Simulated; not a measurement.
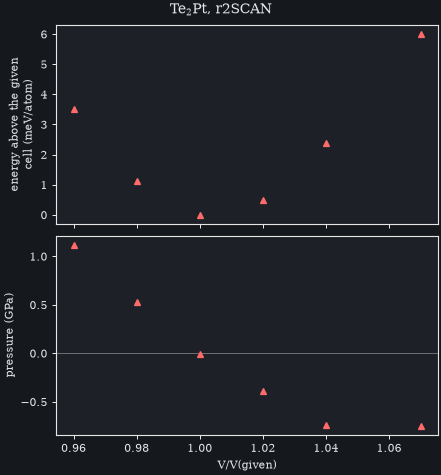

Method: plane-wave density functional theory, PAW datasets, Gaussian smearing 0.05 eV: equation of state, the given cell scaled in volume with shape and atoms relaxed at each volume (as far as symmetry leaves them free). Level: r2SCAN, no spin polarisation.

- PAW set: soft_2
- wave cutoff: 500 eV
- k mesh: 10×10×6
- symmetry use: detected

Cell as given: a = 4.048 Å, b = 4.048 Å, c = 5.528 Å, α = 90.00°, β = 90.00°, γ = 120.00°; 3 atoms.

Energy above the given cell and pressure against V/V(given) for Te₂Pt, space group P-3m1 (No. 164).

V(given) is 26.15 Å³/atom.

The energy above the given cell is 3.53 meV/atom at V/V(given) 0.96 and 6.00 meV/atom at 1.07; the lowest computed point is at V/V(given) 1.00 (0.00 meV/atom), and no other minimum shows. The pressure falls from 1.119 GPa at V/V(given) 0.96 to −0.745 GPa at 1.07, and changes sign near 1.00. The solid is metallic at every point.

Limits of the calculation: no fit given, since scatter or the place of the minimum failed its tests.

One of the inputs:
```
crystal:
  lattice:
    - [4.0743996295, 0.0, 0.0]
    - [-2.0371998148, 3.5285335844, 0.0]
    - [0.0, 0.0, 5.5649854499]
  atoms:
    - { symbol: Te, position: [0.3333333333, 0.6666666667, 0.246792164] }
    - { symbol: Te, position: [0.6666666667, 0.3333333333, 0.753207836] }
    - { symbol: Pt, position: [0.0, 0.0, 0.0] }
basis:
  ecutwfc: 500
  ecutrho_ratio: 4
kpoints:
  mp_grid: { grid: [10, 10, 6] }
hamiltonian:
  xc: r2scan
scf:
  occupations: { method: gaussian, width: 0.05 }
output:
  forces: true
  stress: true
  eigenvalues: true
relax:
  f_tol: 0.01
  max_steps: 40
  cell: { stress_tol: 0.1, fix: [volume] }
```

Launched with:
```bash
dft run input.yaml --threads 4 --pin off --max-ram 7168MiB --backend cpu --events-out ev --progress --plain --runs-dir out
```

Wall times with 3 atoms in the input, where recorded: r2SCAN fixed-volume relaxation (5 runs), 7.5 to 10 s each; r2SCAN single point, 9.3 s. They ran on 4 threads of AMD EPYC 9R45 (Zen 5). The times give a sense of scale, and aren't a controlled comparison. The hosts were shared, so the times are rough. The program was a development build.
